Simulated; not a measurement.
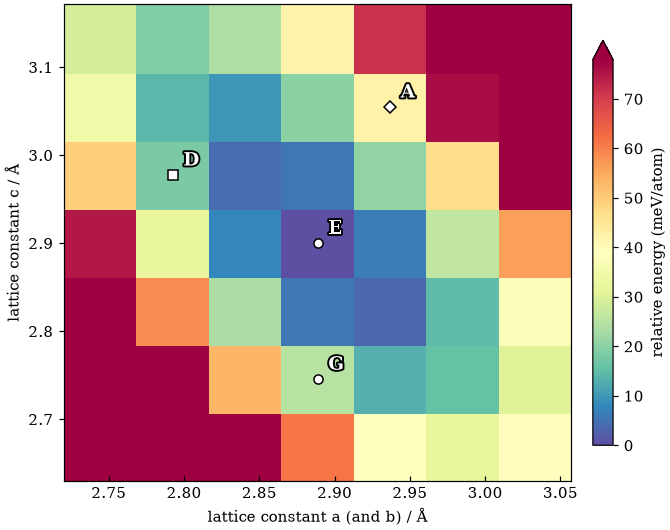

AlNi (P4/mmm, No. 123; 2 atoms in the cell). The energy is mapped over the lattice constants a and c of the conventional cell. First axis: lattice constant a (and b). Second axis: lattice constant c. Nothing is relaxed (symmetry fixes all fractional coordinates). Grid: 7 × 7 points. Points are written as (first, second). All energies are given in meV/atom relative to the lowest grid point. The runs have no spin polarisation; a magnetic state may lie lower. Level of theory: DFT PBE, scalar-relativistic, plane waves, PAW. Settings: cutoff 520 eV, k-mesh 16×16×16, gaussian smearing 0.15 eV, no spin polarisation.

The picture shows one coloured cell a grid point, one colour for all values above the top of the scale, lettered points.

What kind of point is each of A, E, G: minimum, saddle, maximum or slope?

Answer. A: on a slope; E: minimum; G: on a slope. (In these two coordinates alone; a stationary point may lie a little off the grid point.)

Rank the lettered points by energy, lowest first.

Answer. E (0 meV/atom), D (18 meV/atom), G (25 meV/atom), A (43 meV/atom).

PAW datasets: the set soft_1.

Cost: the run behind this (2 atoms in its input) took 14 min (wall time) on 2 threads of Arm Neoverse N1. The command was `dft run input.yaml --threads 2 --pin off --max-ram 4096MiB --backend cpu --events-out ev --progress --plain --runs-dir out`. The host was shared, so the time is rough. The program was a development build.
